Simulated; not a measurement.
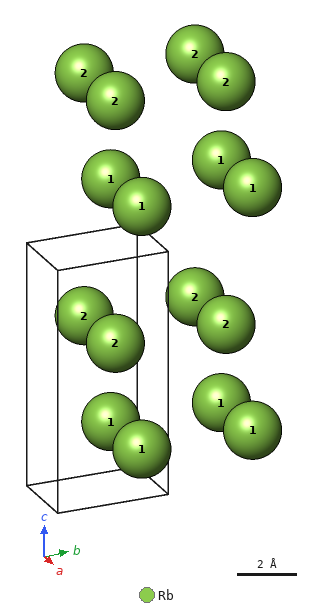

The starting point is a symmetric starting cell of Rb. The picture is a spheres-only view of the cell of the calculation, repeated 2 × 2 × 2 with one cell outlined, seen slightly off an axis.

Theory: DFT PBEsol, scalar-relativistic, plane waves, PAW. (plane-wave cutoff 420 eV; k-point mesh 9 × 9 × 6; occupations gaussian; smearing width 0.1 eV; no spin polarisation)

The variant: The cell is strained by −1.6 % along c and +1.4 % across it (volume +1.3 %), the atoms keeping their fractional coordinates. No relaxation follows. The starting cell wasn't computed here and needn't be at equilibrium, so pressure and forces aren't due to the change alone.

Input
```yaml
crystal:
  lattice:
    - [5.1615280385, 0.0, 0.0]
    - [-2.5807640193, 4.4700144037, 0.0]
    - [0.0, 0.0, 8.3104462961]
  atoms:
    - { symbol: Rb, position: [0.33333333, 0.66666667, 0.25] }
    - { symbol: Rb, position: [0.66666667, 0.33333333, 0.75] }
basis:
  ecutwfc: 420
kpoints:
  mp_grid: { grid: [9, 9, 6] }
hamiltonian:
  xc: pbesol
scf:
  occupations: { method: gaussian, width: 0.1 }
output:
  forces: true
  stress: true
  eigenvalues: true
```

Launched with:
```bash
dft run input.yaml --threads 1 --pin off --max-ram 1331MiB --backend cpu --events-out ev --progress --plain --runs-dir out
```

What does the calculation give for the changed structure?

Answer. The pressure is −0.2 GPa (not all of it need come from the change, since the unchanged cell can be under pressure at this level too). All forces vanish by symmetry. Near-neighbour distances before and after: Rb–Rb 5.088 → 5.162 Å, Rb–Rb 5.143 → 5.113 Å. The space group stays P6_3/mmc (No. 194).

Drawn alike, the variant:

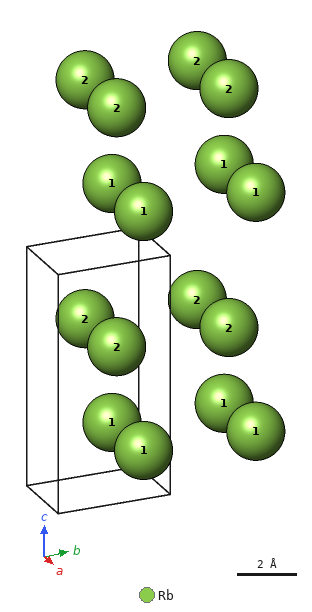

Time and hardware: the PBEsol single point behind this (2 atoms in its input) took 10 s on one thread (processor not recorded). The program was a development build.
